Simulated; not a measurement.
**Run report: ZrN, single-point calculation**

ZrN (Fm-3m, 2 atoms in the cell), set up with DFT, PBE, plane waves, PAW.

The structure derives from an entry of the Crystallography Open Database.

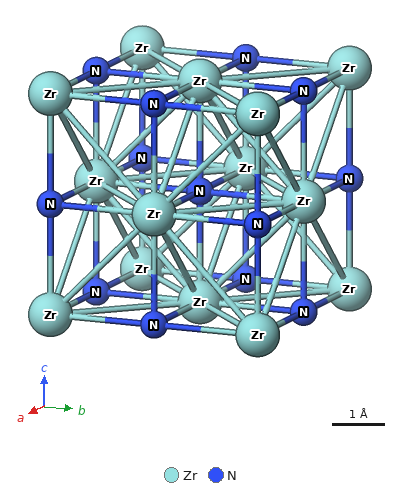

Figure 1. The input geometry (ball-and-stick view of the cell 4 times as large as that of the calculation, set on its symmetry axes, seen at an oblique angle). Near neighbours in the crystal (not all of them lie inside the picture): Zr has 6 N at 2.21 Å and 12 Zr at 3.13 Å; N has 6 Zr at 2.21 Å.

## What the run reported

- outcome: refused by the program
- space group (tolerance 0.01 Å): Fm-3m (225)
- hardware: 1 thread of Intel Xeon @ 2.70GHz, 189 GiB of memory available, shared host

The input was spoiled on purpose: a mesh with a zero or a mesh and a spacing (`kpoints.mp_grid.grid`). The program refused the input: “invalid value for `kpoints.mp_grid.grid`: each dimension must be in 1..=255” Results for this metal are sensitive to the k-point mesh.

## The input
```yaml
crystal:
  lattice:
    - [0.0, 2.2144313222, 2.2144313222]
    - [2.2144313222, 0.0, 2.2144313222]
    - [2.2144313222, 2.2144313222, 0.0]
  atoms:
    - { symbol: Zr, position: [0.0, 0.0, 0.0] }
    - { symbol: "N", position: [0.5, 0.5, 0.5] }
basis:
  ecutwfc: 420
kpoints:
  mp_grid: { grid: [0, 16, 16] }
hamiltonian:
  xc: pbe
scf:
  occupations: { method: fermi_dirac, width: 0.15 }
  max_iter: 75
output:
  forces: true
  eigenvalues: true
  stress: true
```

Run as:
```bash
dft run input.yaml --threads 1 --pin off --max-ram 3072MiB --backend cpu --events-out ev --progress --plain --runs-dir out
```

## The program's output
```
Error: invalid value for `kpoints.mp_grid.grid`: each dimension must be in 1..=255
```

Time and hardware: the run behind this (2 atoms in its input) lasted 0.1 s of wall time on one thread of Intel Xeon at 2.7 GHz. The machine was shared, so the time is rough. The program was a development build.
